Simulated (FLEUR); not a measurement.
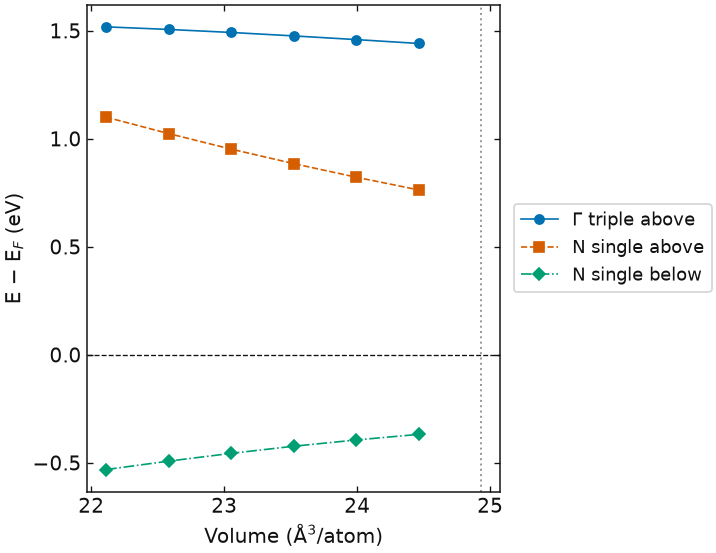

Levels at named k points against volume, from the Fermi level of each run. Each is named by its point, its degeneracy (spin aside) and its side of the Fermi level at the middle volume, where it is the nearest level on that side. One run is left out (dotted line).

System: bcc Hf, space group Im-3m, 1 atom in the primitive cell. The cell is scaled at fixed shape and fractional positions; at the middle volume, cubic a = 3.610 Å. Method: PBE, all-electron, no spin polarisation, no spin-orbit coupling, 10×10×10 k mesh, Fermi-Dirac smearing of 0.05 eV (FLEUR MaX-R8.1 (later development tree)).

```
       volume  Γ triple above (eV)  N single above (eV)  N single below (eV)
22.11 Å³/atom                 1.52                 1.10                −0.53
22.58 Å³/atom                 1.51                 1.02                −0.49
23.05 Å³/atom                 1.49                 0.95                −0.46
23.52 Å³/atom                 1.48                 0.89                −0.42
23.99 Å³/atom                 1.46                 0.82                −0.39
24.46 Å³/atom                 1.44                 0.76                −0.37
```

Estimate the levels at 24.93 Å³/atom.

Fits against the logarithm of the volume give +1.43 eV for Γ triple above, +0.69 eV for N single above and −0.33 eV for N single below. The run gives +1.42, +0.71 and −0.34 eV; the largest miss is 0.01 eV.

Does any of these levels cross the Fermi level?

No: each stays on its side over the whole range; the nearest approach is 0.34 eV.

Spin-orbit coupling is left out, which matters for Hf. This isn't the form of Hf at room conditions, which is hcp. The Fermi level is that of this mesh and smearing.

Wall time of the runs: PBE equation of state (6 runs), 11 to 12 s each; PBE single point, 23 s. They ran on one thread of Arm Neoverse V1. Launch command: `inpgen -f crystal.txt -profile fastHighL; fleur_MPI`. This isn't a like-for-like benchmark. The hosts were shared, so the times are rough.
